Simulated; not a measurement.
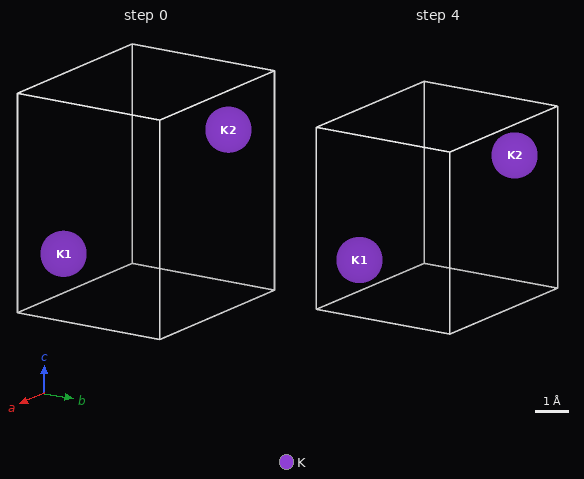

The structure of crystalline K (set up in Cmcm) (coarse preliminary run) before (left) and after (right) a relaxation, at one scale.

Style: ball-and-stick. Shown: the cell of the calculation, from a free direction.

Case: input drawn at random.

All numbers below come from DFT PBE, scalar-relativistic, plane waves, PAW.

The input:
```yaml
crystal:
  lattice:
    - [2.43796235, -4.04761045, 0.0]
    - [2.43796235, 4.04761045, 0.0]
    - [0.0, 0.0, 7.81179801]
  atoms:
    - { symbol: K, position: [0.82061302, 0.17938698, 0.25] }
    - { symbol: K, position: [0.17938698, 0.82061302, 0.75] }
basis:
  ecutwfc: 420
kpoints:
  mp_grid: { grid: [1, 1, 1] }
hamiltonian:
  xc: pbe
scf:
  occupations: { method: gaussian, width: 0.1 }
output:
  forces: true
  stress: true
  eigenvalues: true
relax:
  adjacent_minimum: "off"
  f_tol: 0.01
  max_steps: 5
  cell: {}
```

Run as
```bash
dft run input.yaml --threads 1 --pin off --max-ram 1331MiB --backend cpu --events-out ev --progress --plain --runs-dir out
```

Q: What changed between the two?

A: The relaxation stopped without meeting its thresholds, so the last structure isn't shown to be converged. It used up its limit of 5 steps. The largest moves relative to the cell, 0.006 Å, are those of K1 and K2. K1 goes along [1 −1 0]. Cell: a = b 4.725 → 4.423 Å (−6.4 %), c 7.812 → 6.480 Å (−17.0 %), γ 117.9° → 118.4°. Volume −27.7 %. Near-neighbour distances that change, for instance: K1–K2 4.744 → 4.099 Å, K1–K2 (another image) 4.867 → 4.227 Å, K1–K1 4.876 → 4.528 Å, K1–K1 (another image) 4.725 → 4.423 Å. The space group stays Cmcm (No. 63). After 4 geometry steps the energy has fallen by 171 meV per atom. The largest force component goes from 0.0016 to 0.0081 eV/Å. Pressure: −1.53 GPa at the start and −0.20 GPa at the end.

Limits of the set-up: the k-point mesh may be coarse for a cell with partly filled bands.

Timing: the PBE cell relaxation behind this (2 atoms in its input) lasted 4.7 s of wall time on one thread (processor not recorded). The program was a development build.
